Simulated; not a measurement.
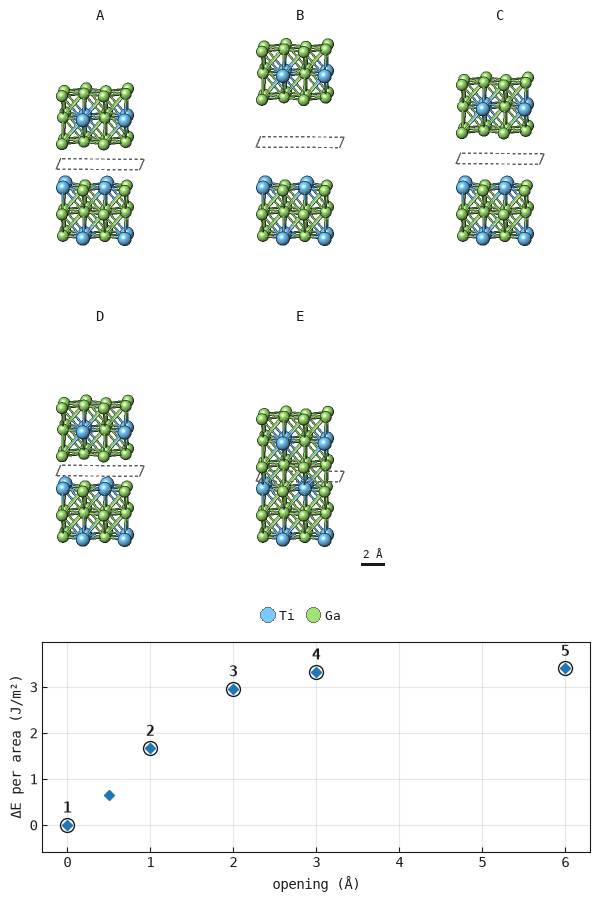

A scan of crystalline TiGa3 (I4/mmm): the crystal is pulled apart rigidly along the normal of the (0 0 1) plane of the conventional cell, at a cut between a plane of Ga/Ti below and one of Ga above, 2.17 Å apart. One cut stands in each cell, which starts 17.4 Å high; nothing is relaxed, and the dashed outline marks the cut. The frames are shuffled; the numbered points of the plot belong to them. The picture is a ball-and-stick view of the layers on both sides of the cut, seen from the side, nearly along the cut plane.

Level of theory: DFT PBEsol, scalar-relativistic, plane waves, PAW. (plane-wave cutoff 420 eV; k-point mesh 12 × 12 × 3; occupations gaussian; smearing width 0.15 eV; no spin polarisation). Energies (free energies at the smearing named) are counted from the relaxed crystal.

> Which frame belongs to which numbered point?

Point 1 is frame E (the opening 0.00 Å, 0.000 J/m²); 2 is frame D (the opening 1.00 Å, 1.668 J/m²); 3 is frame A (the opening 2.00 Å, 2.960 J/m²); 4 is frame C (the opening 3.00 Å, 3.326 J/m²); 5 is frame B (the opening 6.00 Å, 3.403 J/m²). At the widest opening, 6.00 Å, the energy has risen by 3.403 J/m², where the curve has levelled off: this is the ideal work of separation, the sum of the two unrelaxed surface energies of a slab 17.4 Å thick. The steepest rise lies between 0.50 Å and 1.00 Å, with a mean traction of about 20 GPa.

Run times: 6 of the runs behind this (PBEsol single point; inputs of 16 atoms) took 35 s to 2.2 min of wall time each (median 81 s), on 2 threads of AMD EPYC 7B13 (Zen 3). Launch command: `dft run input.yaml --threads 2 --pin off --max-ram 5120MiB --backend cpu --events-out ev --progress --plain --runs-dir out`. The hosts were shared, so the times are rough. The program was a development build.
